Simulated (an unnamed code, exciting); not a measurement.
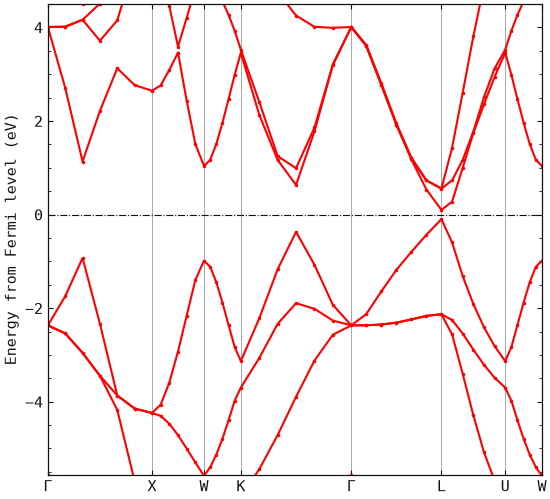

Band structure. Energies are counted from the Fermi level. The path runs straight from each named point to the next. The path has few k points, so lines between them are rough.

> Which of these calculations gave it?
A. rocksalt GeSe, space group Fm-3m, 2 atoms in the primitive cell (cubic a = 5.617 Å); PBEsol
B. fcc Cu, space group Fm-3m, 1 atom in the primitive cell (cubic a = 3.615 Å); PBE
C. rocksalt CsH, space group Fm-3m (No. 225), 2 atoms in the primitive cell (cubic a = 6.376 Å); LDA

A. The material is gapped. The gap along this path is 0.20 eV and direct: both edges lie at L. The top valence level at L is a single band, not degenerate (spin aside). The top valence band spans 4.1 eV and the lowest conduction band 3.9 eV. A face-centred cubic lattice: the path Γ–X–W–K–Γ–L–U–W runs through the special points of its Brillouin zone.

Method: PBEsol, all-electron LAPW, no spin polarisation, no spin-orbit coupling, 6×6×6 k mesh, Fermi-Dirac smearing of 0.05 eV (unnamed code).

Spin-orbit coupling is left out, which matters for Se and Ge. LDA, GGA and most meta-GGA functionals understate gaps. The usual form of GeSe is layered orthorhombic.

Wall time of the runs: LDA band structure in the unnamed code (2 atoms), 3.6 s on one thread of Arm Neoverse V2; PBEsol band structure in the unnamed code (2 atoms), 8.2 s on one thread of Arm Neoverse V1. The hosts were shared with other jobs. The unnamed code was a development build.
